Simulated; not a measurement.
A series of calculations on MgBr2 and related structures

**1. Relaxation**

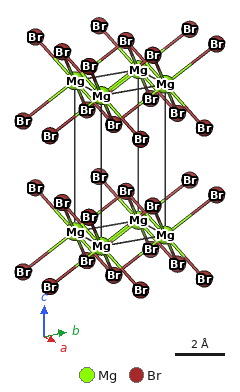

This is the input geometry for a relaxation of crystalline MgBr2 (set up in P-3m1). Style: ball-and-stick. Shown: the cell of the calculation, slightly off an axis.

Method: DFT PBE+D3(BJ), scalar-relativistic, plane waves, PAW.

Input
```yaml
crystal:
  lattice:
    - [3.8100013907, 0.0, 0.0]
    - [-1.9050006953, 3.2995579928, 0.0]
    - [0.0, 0.0, 6.26]
  atoms:
    - { symbol: Mg, position: [0.0, 0.0, 0.0] }
    - { symbol: Br, position: [0.3333333333, 0.6666666667, 0.25] }
    - { symbol: Br, position: [0.6666666667, 0.3333333333, 0.75] }
basis:
  ecutwfc: 420
kpoints:
  mp_grid: { grid: [6, 6, 4] }
hamiltonian:
  xc: pbe
  dispersion: d3bj
scf:
  occupations: { method: gaussian, width: 0.02 }
output:
  forces: true
  stress: true
  eigenvalues: true
relax:
  adjacent_minimum: "off"
  f_tol: 0.005
  max_steps: 80
  cell: { stress_tol: 0.05 }
```

Launched with:
```bash
dft run input.yaml --threads 4 --pin off --max-ram 9216MiB --backend cpu --events-out ev --progress --plain --runs-dir out
```

Q: What does the optimiser find from here?

A: The largest moves relative to the cell, 0.058 Å, are those of Br2 and Br3. Br3 goes along +c. Mg stays in place. The drawn cell changes as follows: a = b 3.810 → 3.820 Å (+0.3 %), c 6.260 → 6.277 Å (+0.3 %); the volume changes by +0.8 %. Among the contacts that change: Mg1–Br2 2.700 → 2.674 Å. The space group stays P-3m1 (No. 164). The energy falls by 6.0 meV per atom in 3 accepted moves (5 points after the start). Largest force component: 0.34 eV/Å at the start, under 0.0001 eV/Å at the end. The pressure goes from −0.88 to 0.00 GPa. The line search rejected the trial step at point 1 of the run, counted from 0. The SCF was repeated once at an unchanged geometry on a basis and grid sized afresh for the cell, which shifted the energy by less than 0.05 meV per atom at most.

The end point in the same view:

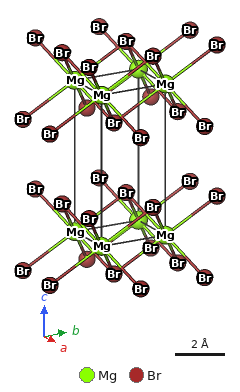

**2. Relaxation**

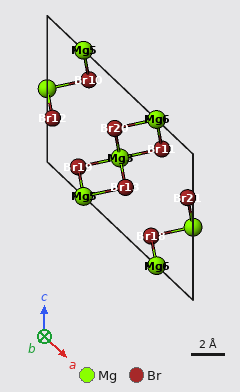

Starting structure of a defect cell of composition Mg8Br15 (cell charge +1). The picture is a ball-and-stick view of the conventional cell (2 times the calculation's cell) (origin shifted), seen along the b axis. Lengths and directions refer to the drawn axes.

Case: Br vacancy, atoms relaxed.

All numbers below come from an electronic-structure code, DFT PBE+D3(BJ), scalar-relativistic, plane waves, PAW.

Input file:
```yaml
crystal:
  lattice:
    - [-5.730377014, 3.3084347116, 6.2766766091]
    - [5.730377014, -3.3084347116, 6.2766766091]
    - [3.8202513427, 6.6168694232, -6.2766766091]
  atoms:
    - { symbol: Mg, position: [0.875, 0.375, 0.25] }
    - { symbol: Mg, position: [0.375, 0.875, 0.25] }
    - { symbol: Mg, position: [0.75, 0.75, 0.5] }
    - { symbol: Mg, position: [0.25, 0.25, 0.5] }
    - { symbol: Mg, position: [0.125, 0.625, 0.75] }
    - { symbol: Mg, position: [0.625, 0.125, 0.75] }
    - { symbol: Mg, position: [0.5, 0.5, 0.0] }
    - { symbol: Mg, position: [0.0, 0.0, 0.0] }
    - { symbol: Br, position: [0.8287002081, 0.6620335414, 0.25] }
    - { symbol: Br, position: [0.2037002081, 0.5370335414, 0.5] }
    - { symbol: Br, position: [0.7037002081, 0.0370335414, 0.5] }
    - { symbol: Br, position: [0.5787002081, 0.4120335414, 0.75] }
    - { symbol: Br, position: [0.0787002081, 0.9120335414, 0.75] }
    - { symbol: Br, position: [0.9537002081, 0.2870335414, 0.0] }
    - { symbol: Br, position: [0.4537002081, 0.7870335414, 1.0] }
    - { symbol: Br, position: [0.4212997919, 0.5879664586, 0.25] }
    - { symbol: Br, position: [0.9212997919, 0.0879664586, 0.25] }
    - { symbol: Br, position: [0.2962997919, 0.9629664586, 0.5] }
    - { symbol: Br, position: [0.7962997919, 0.4629664586, 0.5] }
    - { symbol: Br, position: [0.6712997919, 0.8379664586, 0.75] }
    - { symbol: Br, position: [0.1712997919, 0.3379664586, 0.75] }
    - { symbol: Br, position: [0.0462997919, 0.7129664586, 0.0] }
    - { symbol: Br, position: [0.5462997919, 0.2129664586, 0.0] }
total_charge: 1
basis:
  ecutwfc: 420
kpoints:
  mp_grid: { grid: [4, 4, 4] }
hamiltonian:
  xc: pbe
  dispersion: d3bj
scf:
  occupations: { method: gaussian, width: 0.05 }
output:
  forces: true
  stress: true
  eigenvalues: true
  write_density: true
  write_potential: true
  elf: true
  volumetric_format: npy
relax:
  adjacent_minimum: "off"
  f_tol: 0.02
  max_steps: 50
```

Launched with:
```bash
dft run input.yaml --threads 4 --pin off --max-ram 9216MiB --backend cpu --events-out ev --progress --plain --runs-dir out
```

Predict the outcome.

Answer. After 4 geometry steps the energy has fallen by 0.705 eV per cell of the calculation. The largest force component goes from 1.1 to 0.0049 eV/Å. Mg2 moves most: 0.32 Å roughly along [−1 0 −1]. Largest moves by element: Mg 0.32 Å, Br 0.20 Å. The cell doesn't change. Near-neighbour distances that change, for instance: Mg4–Br21 2.674 → 2.537 Å, Mg2–Br16 2.674 → 2.546 Å, Mg2–Br11 2.674 → 2.628 Å, Mg4–Br12 2.674 → 2.636 Å. Among the angles between lasting bonds that change: Mg2–Br18–Mg4 91.2° → 109.5°, Mg4–Br17–Mg8 91.2° → 108.8°, Br11–Mg2–Br22 180.0° → 163.1°. The run took 3.8 min on 4 threads of AMD EPYC 7R13 Processor (Zen 3), with other jobs on the host, peak memory 2.5 GiB.

After the run, drawn alike:

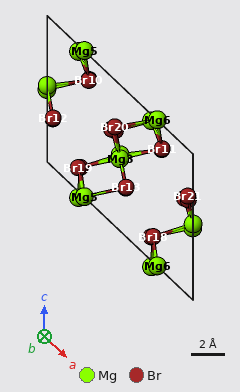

Limits of the set-up: the cell is charged, on a uniform background, and energies carry no finite-size correction.

**3. Vacancy jump**

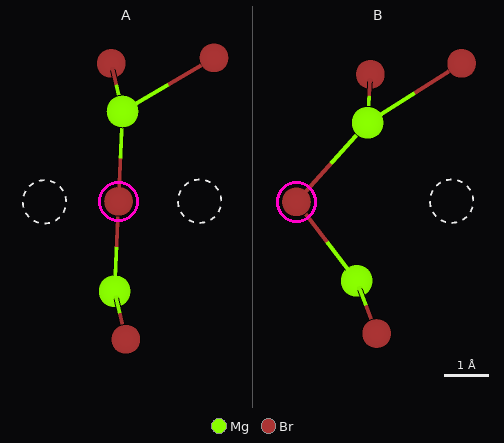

A vacancy jump of bromine in MgBr2 (P-3m1 phase), in a cell of charge +1 (on a uniform background) with 23 atoms, whose images lie 9.1 Å apart. One frame is the relaxed vacancy; in the other the neighbouring Br atom (ringed) was set half-way along its jump of 3.74 Å and all atoms were relaxed in the symmetry of that start. Dashed circles mark empty sites. Style: ball-and-stick. Shown: the slice 3.8 Å thick through the jump, out to 4.3 Å from its middle, across the jump.

Theory: DFT PBE+D3(BJ), scalar-relativistic, plane waves, PAW. Set-up: plane-wave cutoff 420 eV; k-point mesh 4 × 4 × 4; occupations gaussian; smearing width 0.05 eV; no spin polarisation; atoms relaxed in a fixed cell; force threshold 0.02 eV/Å.

### Which frame is the half-way one, and how far apart are the two in energy?

Frame A is the half-way start after relaxation. It lies 0.97 eV above the relaxed vacancy. The atom stays half-way, on the straight line. The symmetry of the start was kept and can hold it there, so for a path with one hump at the middle this is the barrier or an upper bound to it. There it has 2 Mg as nearest neighbours, the closest at 2.43 Å. The gap on the mesh is 4.07 eV with the relaxed vacancy and 3.78 eV half-way.

Limits of the set-up: the cell is charged, on a uniform background, and energies carry no finite-size correction.
